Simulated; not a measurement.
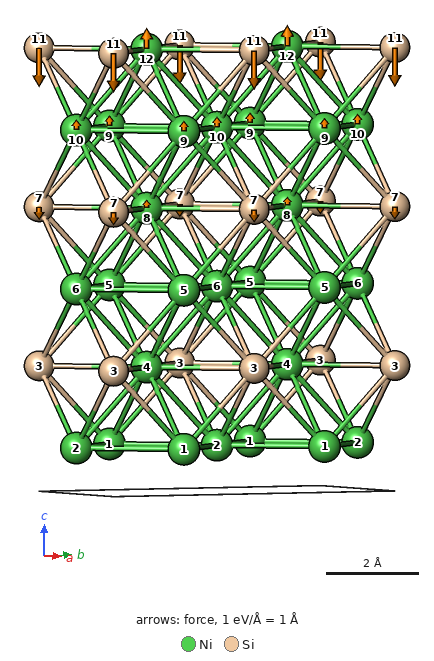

Starting geometry of a slab of composition SiNi₃ (cut from the Pm-3m phase) with the computed forces as orange arrows. The picture is a ball-and-stick view of the 1 × 2 repeat of the cell, outlined in the plane, without the vacuum, seen from a free direction.

Case: clean slab, lower half held. The slab is the (1 0 0) face of SiNi3. 6 atoms are held fixed.

These are results of DFT PBEsol, scalar-relativistic, plane waves, PAW, not measurements. Settings: plane-wave cutoff 420 eV; k-point mesh 8 × 8 × 1; occupations gaussian; smearing width 0.1 eV; no spin polarisation; dipole correction; atoms relaxed in a fixed cell; force threshold 0.03 eV/Å; at most 70 steps.

Q: Is this structure relaxed? If not, where do the atoms go?

A: It isn't relaxed: the largest force vector, on Si11, is 0.87 eV/Å. The atoms end up moving mostly along the starting forces (cosine between the two patterns 0.98). The energy falls by 96.4 meV per cell of the calculation in 3 accepted moves (4 points after the start). Largest force component left free by the constraints: 0.87 eV/Å at the start, 0.012 eV/Å at the end. 1 step only repeated the SCF at the same geometry. The largest move is that of Si11, 0.13 Å along the normal (−c). By element the largest moves are Si 0.13 Å, Ni 0.06 Å. The cell doesn't change. Near-neighbour distances that change, for instance: Ni10–Si11 2.447 → 2.343 Å, Si7–Ni10 2.447 → 2.500 Å, Ni5–Si7 2.447 → 2.407 Å, Ni10–Ni12 2.447 → 2.480 Å. Cost: 100 s on 4 threads of Arm Neoverse V2 (shared host), peak memory 1.1 GiB.

Limits of the set-up: an element that often carries a moment was run without spin polarisation.
